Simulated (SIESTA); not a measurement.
## A series of single points on CaMg2Bi2

System: CaMg2Bi2 (P-3m1, 5 atoms in the cell).
Method: Kohn-Sham DFT of a periodic cell, LDA, PseudoDojo 0.4 standard, converted to PSML, no spin polarisation (SIESTA 5.4.2).

The 7 runs differ only in the geometry, by an even scaling of the cell at fixed fractional positions. The structure derives from an entry of the Crystallography Open Database.

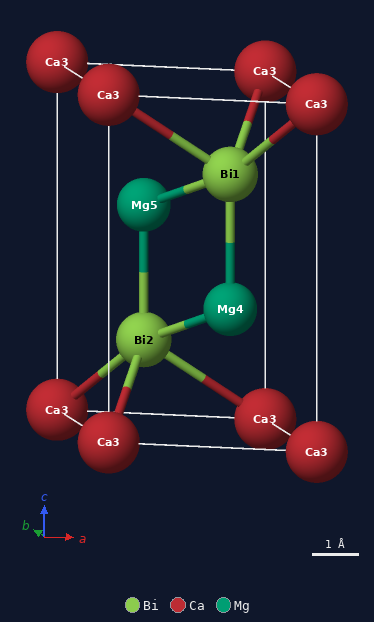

Figure 1. The structure of run 4 (ball-and-stick view of the cell of the calculation, seen slightly off an axis; atoms are numbered from 1 in the order of the input). An atom can appear more than once, as a periodic image.

**Input of run 4**
```
SystemName                      CaMg2Bi2
SystemLabel                     CaMg2Bi2
NumberOfSpecies                 3
NumberOfAtoms                   5
%block ChemicalSpeciesLabel
  1  83 Bi
  2  20 Ca
  3  12 Mg
%endblock ChemicalSpeciesLabel

LatticeConstant                 1.0 Ang
%block LatticeVectors
     4.7300000000     0.0000000000     0.0000000000
    -2.3650000000     4.0963001599     0.0000000000
     0.0000000000     0.0000000000     7.6800000000
%endblock LatticeVectors
AtomicCoordinatesFormat         Fractional
%block AtomicCoordinatesAndAtomicSpecies
     0.6666666667     0.3333333333     0.7578000000  1  Bi
     0.3333333333     0.6666666667     0.2422000000  1  Bi
     0.0000000000     0.0000000000     0.0000000000  2  Ca
     0.6666666667     0.3333333333     0.3701000000  3  Mg
     0.3333333333     0.6666666667     0.6299000000  3  Mg
%endblock AtomicCoordinatesAndAtomicSpecies

%block kgrid.MonkhorstPack
    5   0   0  0.0
    0   5   0  0.0
    0   0   3  0.0
%endblock kgrid.MonkhorstPack
XC.Functional                   LDA
XC.Authors                      PW92
PAO.BasisSize                   DZP
PAO.EnergyShift                 0.003 Ry
Mesh.Cutoff                     800 Ry
OccupationFunction              FD
ElectronicTemperature           0.05 eV
MaxSCFIterations                120
SCF.MustConverge                false
SCF.Mixer.Method                Pulay
SCF.Mixer.Weight                0.25
SCF.Mixer.History               8
SCF.DM.Tolerance                5.0e-05
SCF.H.Tolerance                 1.0e-03 eV
WriteForces                     true
Charge.Mulliken                 end
%block PAO.Basis
  Bi 4
  n=6 0 2
    5.772 0.000
  n=6 1 2
    8.049 0.000
  n=5 2 2
    3.889 0.000
  n=6 2 1
    8.049
  Ca 5
  n=3 0 2
    3.561 0.000
  n=4 0 2
    9.500 0.000
  n=3 1 2
    4.098 0.000
  n=4 1 1
    9.500
  n=3 2 1
    7.000
  Mg 4
  n=2 0 2
    2.614 0.000
  n=3 0 2
    8.196 0.000
  n=2 1 2
    2.949 0.000
  n=3 1 1
    8.196
%endblock PAO.Basis
```

Command:
```bash
siesta < CaMg2Bi2.fdf > CaMg2Bi2.out 2>&1
```

Run 6 differs from it as follows:
```diff
-     4.7300000000     0.0000000000     0.0000000000
-    -2.3650000000     4.0963001599     0.0000000000
-     0.0000000000     0.0000000000     7.6800000000
+     4.7922439801     0.0000000000     0.0000000000
+    -2.3961219900     4.1502050279     0.0000000000
+     0.0000000000     0.0000000000     7.7810642213
```

**Results, with one run withheld**

```csv
run,volume per atom (Å³),"free energy per atom, from the lowest run given (meV)",pressure (GPa),gap on the mesh (eV)
1,27.975,5.88,1.75,0.61
2,28.570,1.24,0.78,0.55
3,29.166,0.00,−0.08,0.47
4,29.761,1.80,−0.86,0.40
5,30.356,6.35,−1.57,0.33
6,30.951,?,?,?
7,31.546,22.58,−2.75,0.20
```

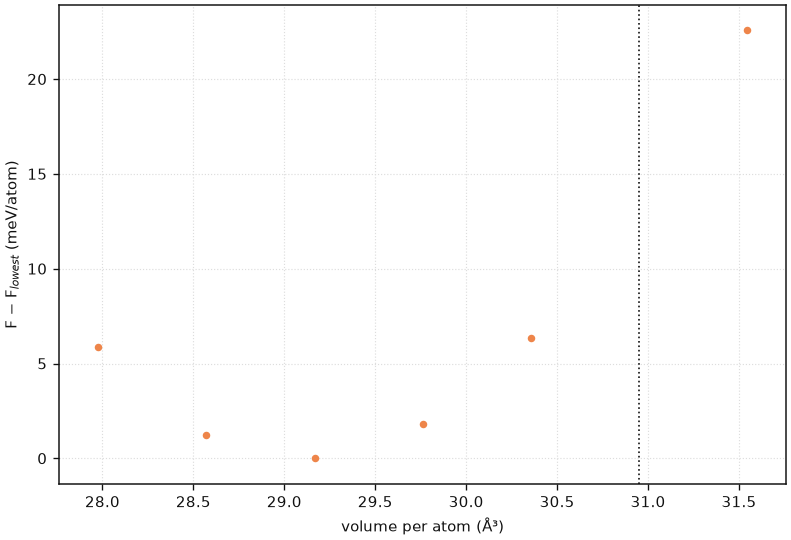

Figure 2. Free energy per atom of the runs given; the dotted line marks run 6.

What should run 6 give?

A cubic polynomial in V^(−2/3) (the Birch–Murnaghan form), fitted to the 6 runs given, misses them by under 0.01 meV per atom. With x = V^(−2/3) − 0.10468 Å⁻², it reads F = 0.74595 − 1508.1 x + 7.395e+05 x² + 7.8981e+05 x³ (meV per atom). At run 6 it gives 13.36 meV per atom, and the run itself gives 13.36. The slope of the fit gives a pressure −dF/dV of −2.20 GPa there, and the run prints −2.20 GPa. The fit has its minimum at 29.100 Å³ per atom, where V d²F/dV² gives 40.6 GPa. Cell shape and fractional positions are held, so this is the stiffness under even scaling; the relaxed bulk modulus wasn't computed. The gap on the mesh goes, without turning, from 0.61 eV in run 1 to 0.20 eV in run 7; run 6 has 0.26 eV. These are gaps of this functional on this mesh, which can miss the band edges; they aren't the measured gap.

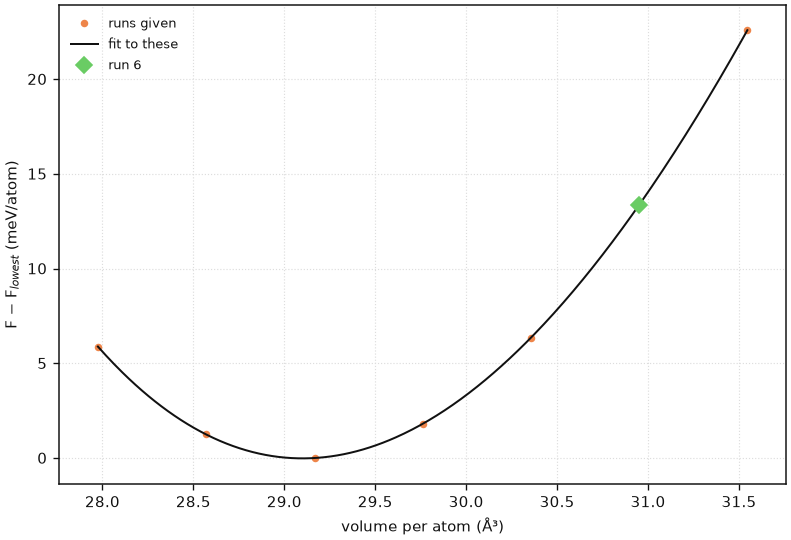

Figure 3. The fit and the withheld run.

**Some lines of the output (run 6)**
```
[...]
outcell: Cell volume (Ang**3)        :    154.7560
stepf: Fermi-Dirac step function
siesta: Etot    =     -8736.859416
siesta: FreeEng =     -8736.859462
        iscf     Eharris(eV)        E_KS(eV)     FreeEng(eV)     dDmax    Ef(eV) dHmax(eV)
siesta: E_KS(eV) =            -8737.9536
siesta: E_KS - E_eggbox =     -8737.9536
siesta: Etot    =     -8737.953590
siesta: FreeEng =     -8737.954397
siesta:         Fermi =      -4.260941
siesta: Cell volume =        154.755992 Ang**3
    Orbital volume contribution        =           6.398762 eV
```

Notes: Points of doubt noted for this run: mulliken charges of long orbitals. Spin–orbit coupling is left out, which matters for Bi. With a small basis of atomic orbitals these values can differ much from converged plane-wave results.

Time and hardware: 7 timed runs behind this (LDA single point; inputs of 5 atoms) took 81 to 88 s of wall time each (median 84 s), on one thread of Arm Neoverse V1. Launch command of the longest: `siesta CaMg2Bi2.fdf > CaMg2Bi2.out 2>&1`. The hosts were shared, so the times are rough.
